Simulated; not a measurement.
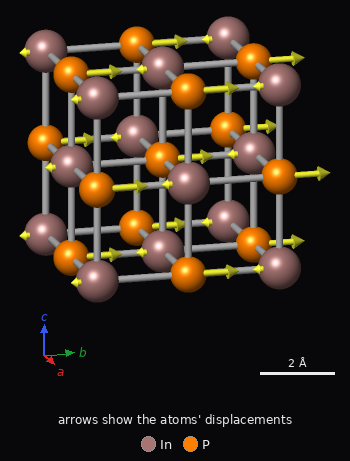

The lowest optical mode of a crystal of InP relaxed at 20 GPa, space group Fm-3m (No. 225), at the zone centre. The yellow arrows are the displacements of the atoms (eigenvector over the root of the mass), of arbitrary overall length and sign. A ball-and-stick model of the conventional cell (4 times the calculation's cell), seen slightly off an axis. Lengths and directions refer to the drawn axes.

Theory: DFT PBEsol, scalar-relativistic, plane waves, PAW.

The input:
```yaml
crystal:
  lattice:
    - [0.0, 2.5871656956, 2.5871656956]
    - [2.5871656956, 0.0, 2.5871656956]
    - [2.5871656956, 2.5871656956, 0.0]
  atoms:
    - { symbol: In, position: [0.0, 0.0, 0.0] }
    - { symbol: P, position: [0.5, 0.5, 0.5] }
basis:
  ecutwfc: 420
kpoints:
  mp_grid: { grid: [14, 14, 14] }
hamiltonian:
  xc: pbesol
scf:
  occupations: { method: fermi_dirac, width: 0.15 }
output:
  eigenvalues: true
phonons:
  method: dfpt
  eigenvectors: true
```

Run as
```bash
dft run input.yaml --threads 1 --pin off --max-ram 3072MiB --backend cpu --events-out ev --progress --plain --runs-dir out
```

The frequencies depend somewhat on the k-mesh and the smearing.

Is this crystal at a minimum with respect to the drawn distortion?

Answer. Yes: this softest mode has a real frequency, and so have all others here. That speaks for this wave vector alone: the rest of the zone isn't judged here. This is the T₁u mode (triply degenerate; one member of the set is drawn) at 264 cm⁻¹, the only optical level, infrared-active by symmetry. The P sublattice moves against the In sublattice, along b; it stretches short In–P bonds (2.59 Å); the kinetic energy is shared as P 79 %, In 21 %. In this calculation the crystal has no gap, so free carriers would screen its infrared response.

Cost: the PBEsol phonon run behind this took 36 s of wall time on one thread of Intel Xeon Platinum 8259CL (Skylake/Cascade Lake), with a peak memory of 0.71 GiB. The host was shared with other jobs. The program was a development build.
